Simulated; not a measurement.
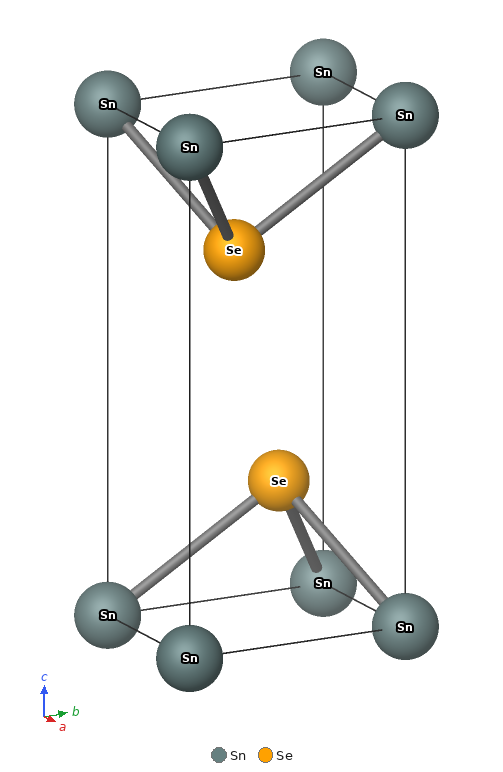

The image is a ball-and-stick drawing of a crystal, viewed slightly off an axis. One conventional unit cell is framed, with atoms on its boundary repeated.

Unit-cell dimensions: a = 3.506 Å, b = 3.506 Å, c = 5.892 Å, α = 90.00°, β = 90.00°, γ = 120.00°.

Treated as bonds: Se–Sn up to 3.15 Å (cut-off distances).

Q: What is the chemical formula?

A: SnSe$_{2}$. The cell holds 1 Sn, 2 Se, counting shared atoms by their share.

Q: Determine the space group.

A: P-3m1 (No. 164), with Sn on 1a and Se on 2d.

Q: What is the name of this structure type?

A: Cadmium iodide (CdI₂, 1T) type.

Q: What is Se bonded to?

A: Three Sn in a trigonal pyramidal arrangement at about 2.5 Å.

Q: What is the topology of the bonding, in broad terms?

A: The contacts within bonding distance build SnSe2 layers parallel to (001).

It goes back to a structure as deposited in the Crystallography Open Database. The cell was then strained or its atoms displaced on purpose. The program was used for an electronic-structure calculation on it.

At this level of theory the run's own cell isn't at rest (compressed, at 24 GPa and forces up to 3.1 eV/Å), so its distances can differ from those at equilibrium, the more so the softer the solid.

Time and hardware: the PBEsol+D3(BJ) single point behind this (3 atoms in its input) took 21 s (wall time) on one thread of Intel Xeon at 2.5 GHz (Skylake/Cascade Lake), with a peak memory of 0.45 GiB. The command was `dft run input.yaml --threads 1 --pin off --max-ram 2560MiB --backend cpu --events-out ev --progress --plain --runs-dir out`. The host was shared with other jobs. The program was a development build.
